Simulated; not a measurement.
KYS2 (space group R-3m, No. 166): the geometry relaxed with the program, DFT, r2SCAN, plane waves, PAW.

```xyz
12
Lattice="4.0436 0.0000 0.0000 -2.0218 3.5019 0.0000 0.0000 0.0000 21.9401" Properties=species:S:1:pos:R:3 pbc="T T T"
K     0.0000    0.0000    0.0000
Y     2.0218    1.1673   18.2834
S     0.0000    2.3346   19.7671
S     0.0000    0.0000   16.7998
K     2.0218    1.1673    7.3134
Y     0.0000    2.3346    3.6567
S     0.0000    0.0000    5.1403
S     2.0218    1.1673    2.1730
K     0.0000    2.3346   14.6267
Y     0.0000    0.0000   10.9701
S     2.0218    1.1673   12.4537
S     0.0000    2.3346    9.4864
```

Bonds are taken as S–Y below 3.1 Å; K is left out of the net, as the electropositive filling of the structure; no other contact counts. Simplification: prune 0- and 1-connected atoms, fold 2-connected ones into links.

Derive the underlying net.

The result is a binodal (3,6)-connected, two-periodic (layers) net: S is a 3-connected node; Y is a 6-connected node, in the ratio 2:1. It is the kgd net, known from the layers of CdI2 (1T type). The layers lie parallel to (001).

```json
{"node": "S", "links": "3", "point symbol": "4³", "coordination sequence": "3 12 9 24"}
{"node": "Y", "links": "6", "point symbol": "4⁶·6⁶·8³", "coordination sequence": "6 6 18 12"}
```

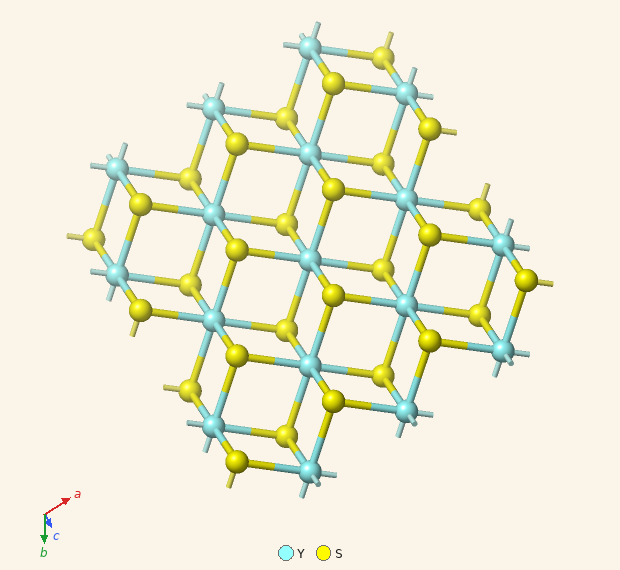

Nodes are coloured by element. One layer is drawn. Edges to nodes outside the piece are drawn as stubs.

Run time: the r2SCAN relaxation behind this (4 atoms in its input) needed 12 s on 2 threads (processor not recorded). The command was `dft run input.yaml --threads 2 --pin off --max-ram 2211MiB --backend cpu --events-out ev --progress --plain --runs-dir out`. The program was a development build.
